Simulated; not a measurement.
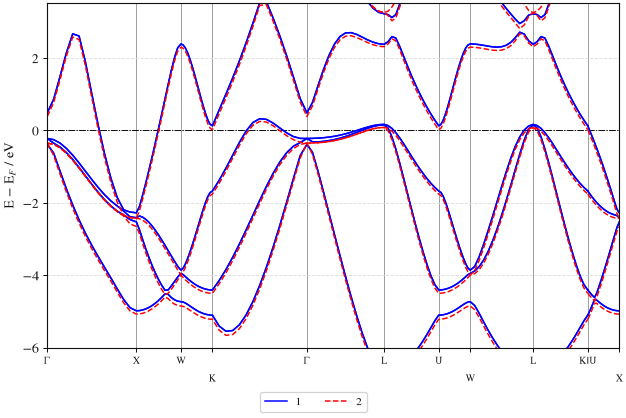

Band structures of rocksalt InP, space group Fm-3m (No. 225), 2 atoms in the primitive cell (cubic a = 5.538 Å), by two methods on the same cell. Each is counted from its own Fermi level.

Q: Which curve is which? The methods: PBEsol+SOC, PBEsol.

A: 1 is PBEsol+SOC; 2 is PBEsol. PBEsol+SOC gives a metal and PBEsol gives a metal. Spin-orbit coupling splits levels that are degenerate without it.

Settings. PBEsol+SOC: built-in PAW, spin-orbit coupling, no magnetisation, 6×6×6 k mesh, 420 eV cutoff, Fermi-Dirac smearing of 0.05 eV. PBEsol: built-in PAW, no spin polarisation, no spin-orbit coupling, 8×8×8 k mesh, 420 eV cutoff, Fermi-Dirac smearing of 0.05 eV.

Bands are joined in order of energy. The PAW data sets were made with another functional. The usual form of InP is zincblende.

Wall time of the runs with 2 atoms in the input: PBEsol band structure, 2.4 s; PBEsol band structure with spin-orbit coupling, 17 s. They ran on 2 threads of Arm Neoverse V1. This isn't a like-for-like benchmark. The hosts were shared, and the program was a development build.
